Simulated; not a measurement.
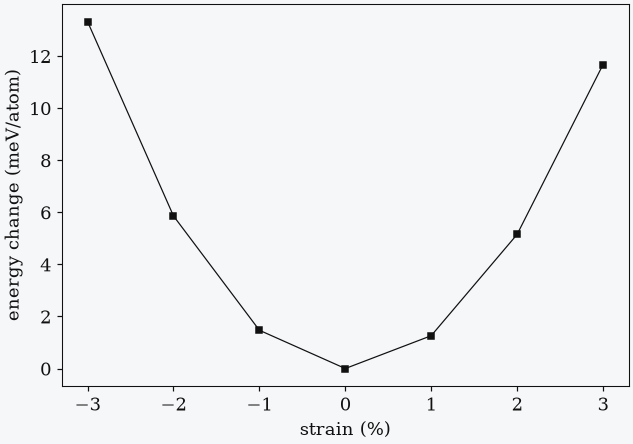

The plot gives the computed energy change against strain.

Computed with an electronic-structure code: energy, stress and cell of a relaxed crystal along a series of strains, atoms and what the cell freedom names relaxed within the symmetry; stress is positive in compression; plane waves with PAW datasets, Γ-centred k mesh; energies extrapolated to zero smearing. Level: PBEsol, no spin polarisation.

**For which of these solids was it computed?**
A. BaGe₂, I4_1/amd (No. 141), 27.1 Å³/atom, strain kind biaxial ab
B. TiNi, Pm-3m (No. 221), 13.1 Å³/atom, strain kind isotropic
C. NbRu, Pm-3m (No. 221), 15.5 Å³/atom, strain kind clamped c

A, BaGe₂: energy change from 0.00 meV/atom to 13.32 meV/atom. The others give: TiNi, energy change from 0 meV/atom to 150 meV/atom; NbRu, energy change from 0.00 meV/atom to 40.67 meV/atom.

For TiNi, limits of the calculation: given cell holds a small stress on this mesh; no spin polarisation, a magnetic state may lie lower.

Time and hardware: 21 timed runs behind this (inputs of 2 to 12 atoms) needed 2.6 s to 1.7 min of wall time each (median 11 s), on one thread of various AMD EPYC, Arm Neoverse and Intel Xeon processors. The hosts were shared with other jobs. The program was a development build.
